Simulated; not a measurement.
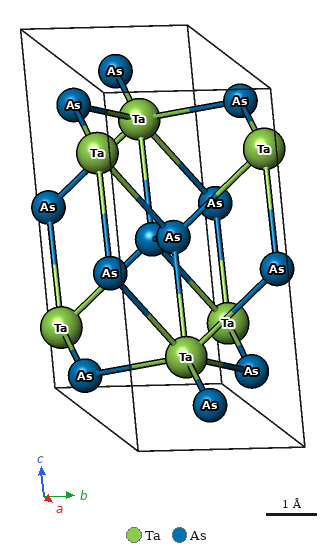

Reference structure: a crystal of TaAs2 (set up in C2/m) in its unrelaxed database cell. The picture is a ball-and-stick view of the conventional cell (2 times the calculation's cell), seen slightly off an axis. Lengths and directions refer to the drawn axes.

Level of theory: DFT r2SCAN, scalar-relativistic, plane waves, PAW. Settings: plane-wave cutoff 500 eV; k-point mesh 12 × 12 × 6; occupations gaussian; smearing width 0.1 eV; no spin polarisation.

Change: The cell is strained by +3.2 % along b, +2.1 % along a, −3.3 % along [1 0 3] (volume +1.9 %) and atoms are displaced by 0.03 Å relative to the cell: As5 0.03 Å along +a, Ta2 0.03 Å along [3 0 2]. No relaxation follows.

Input file:
```yaml
crystal:
  lattice:
    - [4.7843565128, -1.7650643374, 0.0028102497]
    - [4.7843565128, 1.7650643374, 0.0028102497]
    - [-3.9537297964, 0.0, 6.5435801801]
  atoms:
    - { symbol: Ta, position: [0.8384082547, 0.8384082547, 0.8010341543] }
    - { symbol: Ta, position: [0.1615917453, 0.1615917453, 0.1989658457] }
    - { symbol: As, position: [0.1370725029, 0.1370725029, 0.5240608206] }
    - { symbol: As, position: [0.8629274971, 0.8629274971, 0.4759391794] }
    - { symbol: As, position: [0.5974821883, 0.5974821883, 0.894300796] }
    - { symbol: As, position: [0.4025178117, 0.4025178117, 0.105699204] }
basis:
  ecutwfc: 500
kpoints:
  mp_grid: { grid: [12, 12, 6] }
hamiltonian:
  xc: r2scan
scf:
  occupations: { method: gaussian, width: 0.1 }
output:
  forces: true
  stress: true
  eigenvalues: true
```

Run as
```bash
dft run input.yaml --threads 1 --pin off --max-ram 2560MiB --backend cpu --events-out ev --progress --plain --runs-dir out
```

### Predict the response.

Energy change: +38.3 meV per atom. The pressure goes from −0.2 to −2.4 GPa. The principal stresses (compression positive) are 5.4 GPa along [1 0 3], −6.2 GPa along b, −6.4 GPa roughly along [3 0 1]. The largest forces, 0.59 eV/Å, act on Ta1 and Ta2; on Ta1 it points along [1 0 1]. The forces mostly point back along the displacements (cosine −0.91). Near-neighbour distances before and after: As–Ta 2.708 → 2.818 Å, As–Ta 2.668 → 2.614 to 2.664 Å, As–As 2.432 → 2.453 Å. The space group stays C2/m (No. 12).

Drawn alike, the variant:

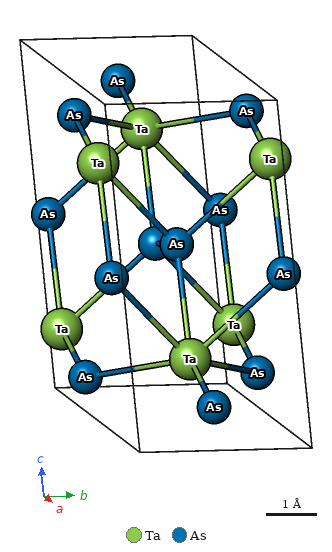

Cost: of two timed runs behind this (r2SCAN single point; inputs of 6 atoms), the shorter took 64 s of wall time and the longer 81 s, on one thread (processor not recorded). The program was a development build.
